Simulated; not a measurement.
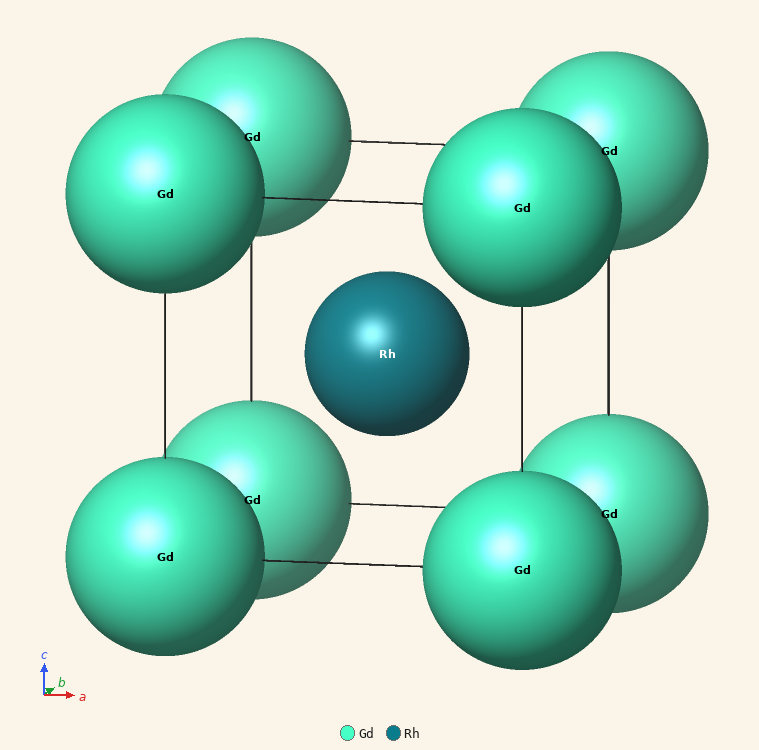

Shown here is a spheres-only view of the crystal, taken slightly off an axis. One conventional unit cell is framed, with atoms on its boundary repeated.

Size of the cell: a = 3.46 Å, b = 3.46 Å, c = 3.46 Å, α = 90.00°, β = 90.00°, γ = 90.00°.

### What ratio of elements does the structure have?

GdRh. The cell holds 1 Gd, 1 Rh, counting shared atoms by their share.

### Determine the space group.

Pm-3m (No. 221), with Gd on 1a and Rh on 1b.

### Structure type?

Caesium chloride (CsCl, B2) type.

The model is a structure as deposited in the Crystallography Open Database, scaled to 102.1 % of the listed volume; its atoms and cell weren't optimised. It was run through an electronic-structure code as a DFT input.

The run behind this (2 atoms in its input) needed 29 s of wall time on one thread (processor not recorded). The program was a development build.
